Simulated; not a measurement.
System: AlNi₂, space group P-3m1 (No. 164).

Input file:
```
crystal:
  lattice:
    - [3.9798378, 0.0, 0.0]
    - [-1.9899189, 3.4466406378, 0.0]
    - [0.0, 0.0, 4.9039493065]
  atoms:
    - { symbol: Al, position: [0.3333333333, 0.6666666667, 0.1912944241] }
    - { symbol: Al, position: [0.6666666667, 0.3333333333, 0.8087055759] }
    - { symbol: Ni, position: [0.3333333333, 0.6666666667, 0.6856484368] }
    - { symbol: Ni, position: [0.6666666667, 0.3333333333, 0.3143515632] }
    - { symbol: Ni, position: [0.0, 0.0, 0.5] }
    - { symbol: Ni, position: [0.0, 0.0, 0.0] }
basis:
  ecutwfc: 420
kpoints:
  mp_grid: { grid: [12, 12, 8] }
hamiltonian:
  xc: pbesol
scf:
  occupations: { method: fermi_dirac, width: 0.15 }
output:
  forces: true
  stress: true
  eigenvalues: true
elastic:
  mode: clamped_ion
  amplitude: 0.005
  stencil: two_point
```

Run as:
```bash
dft run input.yaml --threads 2 --pin off --max-ram 6144MiB --backend cpu --events-out ev --progress --plain --runs-dir out
```

Calculation: elastic stress-strain coefficients at zero temperature from small strains of the given cell, Voigt order xx yy zz yz xz xy, Cartesian axes of the cell vectors; plane waves with PAW datasets, Γ-centred k mesh. Level: PBEsol, no spin polarisation.

wave cutoff 420 eV; k mesh 12×12×8; occupations Fermi–Dirac; smearing width 0.15 eV; ions clamped; strain amplitude 0.005.

Describe the result: the Young's modulus as a surface whose radius and colour give its value in each direction.

Over all directions E runs from 6.7 to 351.3 GPa, a ratio of 53, a strong anisotropy; the crystal is close to a mechanical instability, so the softest values aren't well resolved. E is 25.7 GPa along x, 25.7 GPa along y and 351.3 GPa along z, and 7.7 GPa along the body diagonal x + y + z. The Hill averages are K = 188.6 GPa and G = 46.9 GPa with the ions clamped, Poisson's ratio 0.39; K/G = 4.02.

Stiffness matrix C (GPa), Voigt order:
|  | xx | yy | zz | yz | xz | xy |
| --- | --- | --- | --- | --- | --- | --- |
| xx | 338.8 | 143.8 | 87.4 | −66.6 | 0.0 | 0.0 |
| yy | 143.8 | 338.8 | 87.4 | 66.6 | 0.0 | 0.0 |
| zz | 87.4 | 87.4 | 383.0 | 0.0 | 0.0 | 0.0 |
| yz | −66.6 | 66.6 | 0.0 | 48.8 | 0.0 | 0.0 |
| xz | 0.0 | 0.0 | 0.0 | 0.0 | 48.8 | −66.6 |
| xy | 0.0 | 0.0 | 0.0 | 0.0 | −66.6 | 97.5 |

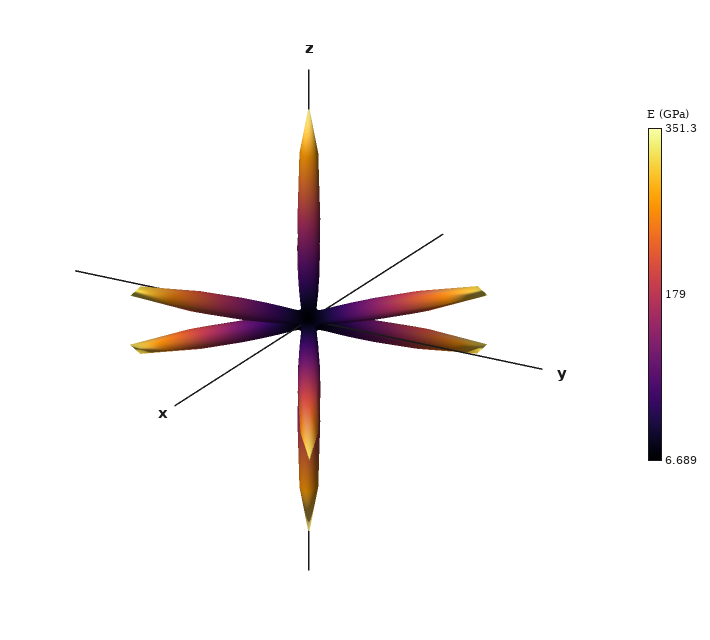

Note: metal sensitive to the k mesh; no spin polarisation, a magnetic state may lie lower.

The PBEsol elastic-constant run behind this (6 atoms in its input) took 78 s on 2 threads of Intel Xeon 6975P-C (Granite Rapids), with a peak memory of 1.1 GiB. The host was shared with other jobs. The program was a development build.
